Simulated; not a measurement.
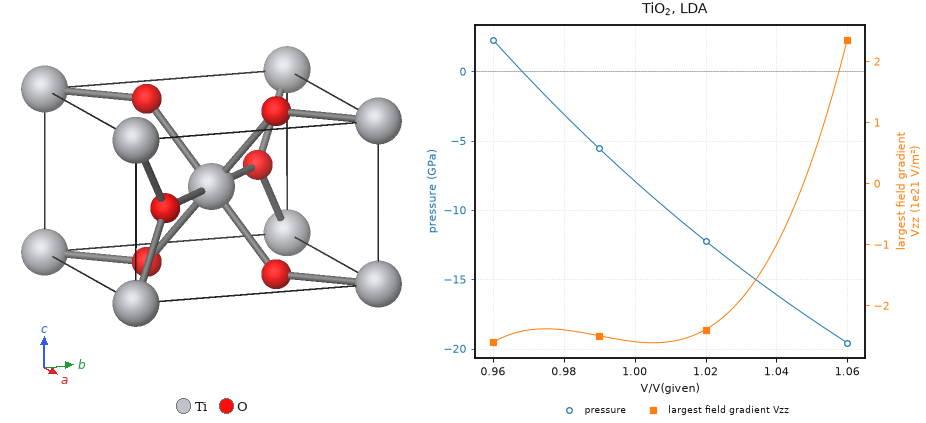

Plotted: pressure and largest field gradient Vzz against V/V(given) for TiO₂, space group P4_2/mnm (No. 136). The conventional cell is drawn beside the plot.

Cell as given: a = 4.594 Å, b = 4.594 Å, c = 2.959 Å, α = 90.00°, β = 90.00°, γ = 90.00°; 6 atoms.

Computed with an electronic-structure code: periodic Kohn-Sham DFT of a crystal at fixed atoms, scaled to the stated factor times the given cell; pressure positive in compression. Level: LDA.

```tsv
setting	value
method	frozen-core PAW
relativity	scalar
k mesh	7×7×10
occupations	Fermi–Dirac
smearing width	0.05 eV
wave cutoff	420 eV
PAW set	soft_2
```

V(given) is 10.41 Å³/atom.

Question: What does the pressure do across the range?

Answer: It falls from 2.3 GPa at V/V(given) 0.96 to −19.6 GPa at 1.06, and changes sign near 0.97.

Question: What does the largest field gradient Vzz do across the range?

Answer: It rises from −2.605 1e21 V/m² at V/V(given) 0.96 to 2.351 1e21 V/m² at 1.06.

Keep in mind: PAW files made with PBE; the atomic fractions, and in a volume scan the shape, are frozen while scaling, which makes layered, chain and framework solids too stiff.

The computed values:

| V/V(given) | pressure (GPa) | largest field gradient Vzz (1e21 V/m²) |
| --- | --- | --- |
| 0.96 | 2.3 | −2.605 |
| 0.99 | −5.6 | −2.497 |
| 1.02 | −12.2 | −2.395 |
| 1.06 | −19.6 | 2.351 |

Time and hardware: 4 timed runs behind this (inputs of 6 atoms) took 3.5 to 3.9 s of wall time each, on 2 threads of Arm Neoverse V2. Launch command: `dft run input.yaml --threads 2 --pin off --max-ram 8192MiB --backend cpu --events-out ev --progress --plain --runs-dir out`. The hosts were shared with other jobs. The program was a development build.
